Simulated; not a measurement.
# A point defect in GaAs: what the electrons do

Supercell: a = 9.55 Å, b = 9.55 Å, c = 13.67 Å, α = 109.40°, β = 109.40°, γ = 92.81°.

Level of theory: DFT PBE, scalar-relativistic, plane waves, PAW.

Core electrons are frozen (PAW), so the maps are meaningful between the atoms, not at the nuclei.

### 1. The defect

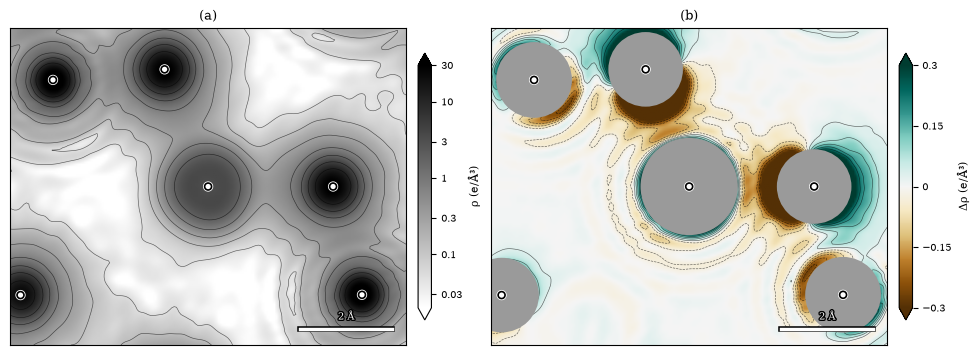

A point defect in GaAs, in a 48-site supercell (relaxed): (a) valence pseudo-density and (b) its difference from the perfect crystal, on a plane through the defect site (centre) and two of its neighbours; periodic copies of the defect may show near the edges. Circles mark nuclei; grey discs cover the cores in (b).

Host space group P6_3mc; k mesh 2×2×2, Gaussian smearing of 0.05 eV; spin-polarised. The host cell comes from a database of computed structures, not from a measurement. The defect started at one place with small seeded moments; other sites and spin states weren't tried.

> Which defect is it: an arsenic vacancy, Y on a gallium site or interstitial Li?

Y on a gallium site: the site holds an atom whose density differs from that of its host twins. Counted by group, the number of valence electrons is unchanged (the map also holds the semicore shells that the PAW files keep).

### 2. States near the Fermi level

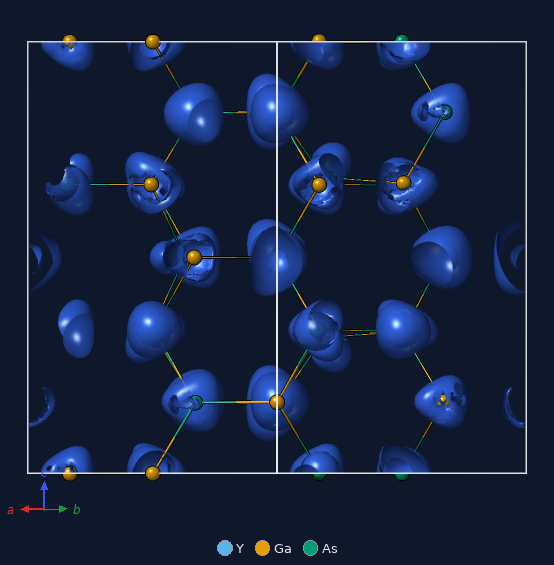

Y on a gallium site in GaAs (48-site supercell, relaxed). Density of the Kohn–Sham states between +0.29 and +0.90 eV from the Fermi level (set midway between the highest filled and lowest empty level), scaled to one electron: blue surface at 0.003 1/Å³, in the supercell (defect at the centre) seen along [110].

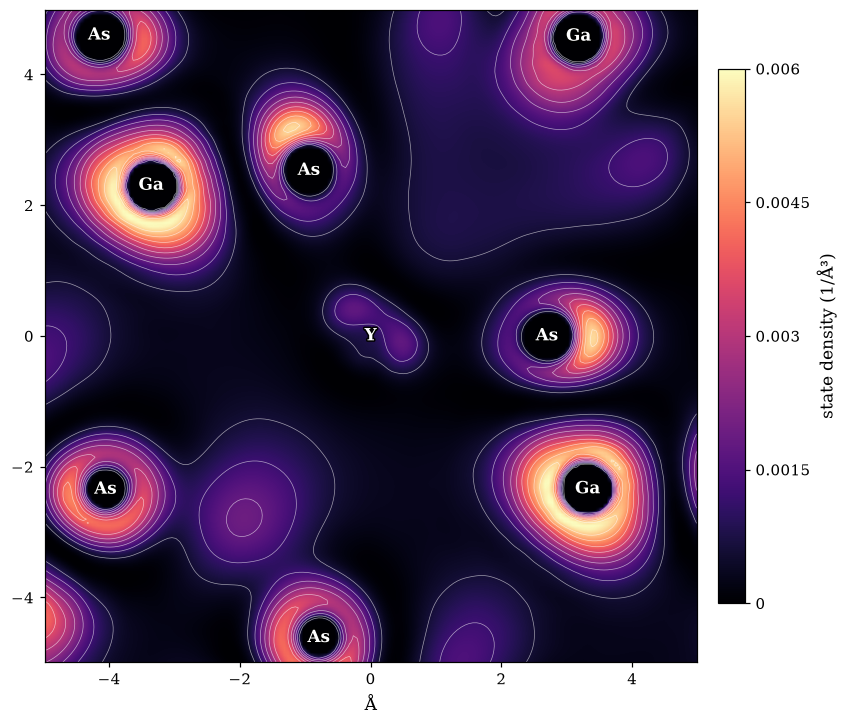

The same field as a map on a plane through the defect site (centre) and two of its neighbours; periodic copies of the defect may show near the edges.

> Describe this state.

The state is spread over much of the cell: about 10 % lies on the five atoms within 2.8 Å of the site, out of 48. Shares are sums over atomic cells sized by the Bader volumes. Projected on a minimal set of atomic orbitals, a measure other than the cells, its character is Ga 4s (40 %), As 4s (30 %) and Ga 4p (15 %). The window holds 0.5 one-electron states a cell. The perfect supercell's gap on this k mesh is 0.5 eV (semilocal functionals narrow gaps, and a coarse mesh can miss the band edges).

### 3. Changing the charge

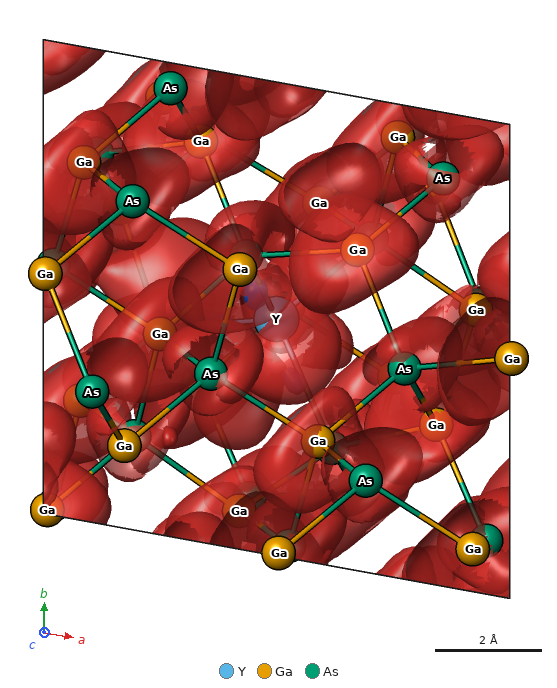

Y on a gallium site in GaAs (48-site supercell, charge −1 at the neutral defect's positions). Change of density from the neutral defect, for each electron added, positive where density is gained: red surfaces at +0.0015 and blue ones at −0.0015 1/Å³, in the supercell (defect at the centre) seen along the c axis (the regions close to the nuclei are left out). Cores are masked to 1.0 Å (Y), 0.8 Å (Ga) and 0.8 Å (As).

Host space group P6_3mc; k mesh 2×2×2, Gaussian smearing of 0.05 eV; spin-polarised; the charge is compensated by a uniform background, with no correction for the cell's size. The host cell comes from a database of computed structures, not from a measurement. The defect started at one place with small seeded moments; other sites and spin states weren't tried.

> Where does the charge come from or go?

The map is the change of the whole density, so it holds the host's screening as well as the carrier: under 10 % of it stands above the even share that like atoms far from the site hold, and about 15 % lies on the five atoms within 2.8 Å of the site, out of 48.
Shares are sums over atomic cells sized by the Bader volumes.
Neither charge state keeps a moment in this calculation; in the one with an odd electron count both spins share partly filled bands, which isn't shown to be the ground state.
The charged cell has no gap at its Fermi level and the moment changes by less than the charge: the charge is exchanged largely with partly filled bands or levels, so in this small cell it isn't a clean charge state of the defect, whatever the isolated defect does.

Run times: 7.9 min (neutral defect), 47 s (perfect supercell), 23 min (state densities) and 9.9 min (charged defect), on 8 threads of Arm Neoverse N1, on a shared host.
